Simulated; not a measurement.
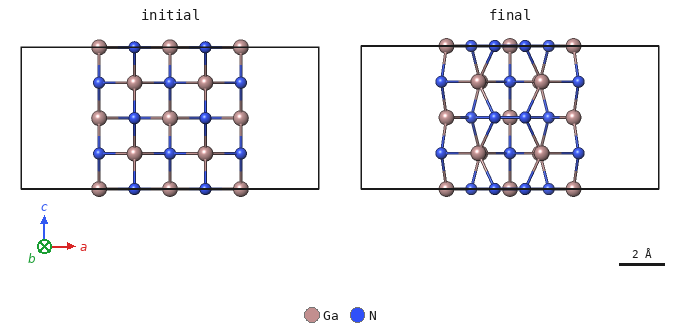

The structure of a wire of composition GaN before (left) and after (right) a relaxation, at one scale.

Style: ball-and-stick. Shown: the 2 repeat of the cell, with the vacuum cut short, along the b axis.

Case: wire along [1 1 0], 14 atoms a period.

Theory: DFT PBEsol, scalar-relativistic, plane waves, PAW.

Input file:
```yaml
crystal:
  lattice:
    - [15.4, 0.0, 0.0]
    - [0.0, 14.9, 0.0]
    - [0.0, 0.0, 3.1807290385]
  atoms:
    - { symbol: Ga, position: [0.5, 0.5377368301, 0.0], spin: 0.3 }
    - { symbol: "N", position: [0.5, 0.4622631699, 0.5], spin: 0.3 }
    - { symbol: Ga, position: [0.3967295767, 0.6886841504, 0.5], spin: 0.3 }
    - { symbol: Ga, position: [0.3967295767, 0.3867895098, 0.5], spin: 0.3 }
    - { symbol: "N", position: [0.6032704233, 0.6132104902, 0.0], spin: 0.3 }
    - { symbol: "N", position: [0.6032704233, 0.3113158496, 0.0], spin: 0.3 }
    - { symbol: Ga, position: [0.6032704233, 0.6886841504, 0.5], spin: 0.3 }
    - { symbol: Ga, position: [0.6032704233, 0.3867895098, 0.5], spin: 0.3 }
    - { symbol: "N", position: [0.3967295767, 0.6132104902, 0.0], spin: 0.3 }
    - { symbol: "N", position: [0.3967295767, 0.3113158496, 0.0], spin: 0.3 }
    - { symbol: Ga, position: [0.2934591533, 0.5377368301, 0.0], spin: 0.3 }
    - { symbol: Ga, position: [0.7065408467, 0.5377368301, 0.0], spin: 0.3 }
    - { symbol: "N", position: [0.2934591533, 0.4622631699, 0.5], spin: 0.3 }
    - { symbol: "N", position: [0.7065408467, 0.4622631699, 0.5], spin: 0.3 }
basis:
  ecutwfc: 420
kpoints:
  mp_grid: { grid: [1, 1, 10] }
hamiltonian:
  xc: pbesol
scf:
  occupations: { method: gaussian, width: 0.05 }
  lower_state_search: "off"
output:
  forces: true
  stress: true
  eigenvalues: true
  populations: true
  write_density: true
  write_potential: true
  elf: true
  volumetric_format: npy
magnetization:
  spin_polarized: true
relax:
  adjacent_minimum: "off"
  f_tol: 0.02
  max_steps: 45
  cell: { fix: [a, b, alpha, beta, gamma], stress_tol: 0.03 }
```

Run as
```bash
dft run input.yaml --threads 4 --pin off --max-ram 11264MiB --backend cpu --events-out ev --progress --plain --runs-dir out
```

**Summarise the run.**

The largest moves relative to the layer's centre, 0.95 Å, are those of N6 and N10. Largest moves by element: N 0.95 Å, Ga 0.51 Å. Along the periodic axis the drawn cell goes c 6.361 → 6.421 Å (+0.9 %). Among the contacts that change: N6–N10 3.181 → 1.360 Å, Ga3–Ga7 3.181 → 2.679 Å, Ga1–N5 1.948 → 2.047 Å, Ga11–N13 1.948 → 1.866 Å. New near contacts form: N6–N10 (3.18 → 1.36 Å). Among the angles between lasting bonds that change: Ga4–N2–Ga8 109.5° → 90.3°, N2–Ga4–N10 109.5° → 91.4°, Ga1–N9–Ga11 109.5° → 92.9°. Over 10 accepted moves (12 points after the start) the energy falls by 6.086 eV per cell of the calculation. Largest force component: 3.2 eV/Å at the start, 0.02 eV/Å at the end. The line search rejected the trial step at point 7 of the run, counted from 0. At 1 point the geometry stayed and the basis and grid were re-selected for the new cell (energy shift of 5.5 meV per cell of the calculation at most each time). The program noted that the starting moments weren't kept. The run may lie on a higher electronic state than the lowest, so the end point isn't shown to be the ground-state structure.

The PBEsol cell relaxation behind this (14 atoms in its input) took 4.6 min on 4 threads of Intel Xeon 6975P-C (Granite Rapids), with a peak memory of 1.8 GiB. The host was shared, so the time is rough. The program was a development build.
